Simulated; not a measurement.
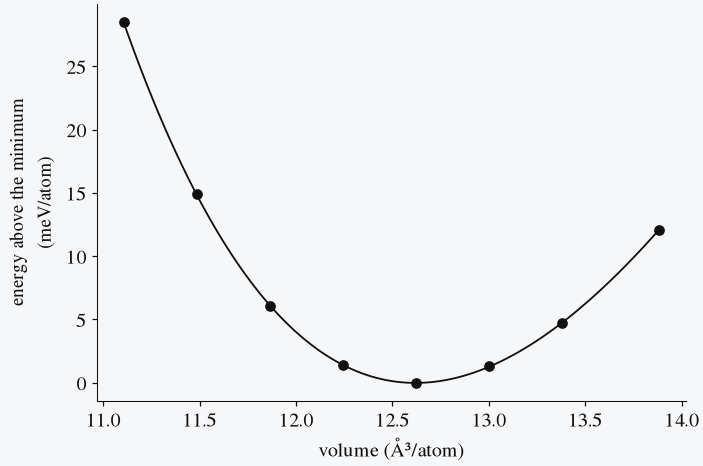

The figure shows the energy above the minimum against volume.

Computed with an electronic-structure code: third-order Birch-Murnaghan fit to density functional energies at scaled volumes of the given relaxed cell, shape and atoms relaxed at each volume (as far as symmetry leaves them free); energies count from the fitted minimum; plane waves with PAW datasets, Γ-centred k mesh. Level: r2SCAN, no spin polarisation.

### For which of these solids was it computed?
A. Cs₂AgSbBr₆, Fm-3m (No. 225)
B. Ti₃Sn, P6_3/mmc (No. 194)
C. SiO₂, P3_121 (No. 152)

C, SiO₂: energy above the minimum from 0.0 meV/atom to 28.5 meV/atom, V0 12.62 Å³/atom, B0 37.9 GPa. The others give: Cs₂AgSbBr₆, energy above the minimum from 0.0 meV/atom to 52.9 meV/atom, V0 35.51 Å³/atom, B0 25.1 GPa; Ti₃Sn, energy above the minimum from 0.0 meV/atom to 122.3 meV/atom, V0 17.83 Å³/atom, B0 124 GPa.

Timing: 24 of the runs behind this (inputs of 8 to 10 atoms) needed 26 s to 1.7 min of wall time each (median 53 s), on 2 threads of various AMD EPYC and Arm Neoverse processors. The hosts were shared, and the program was a development build.
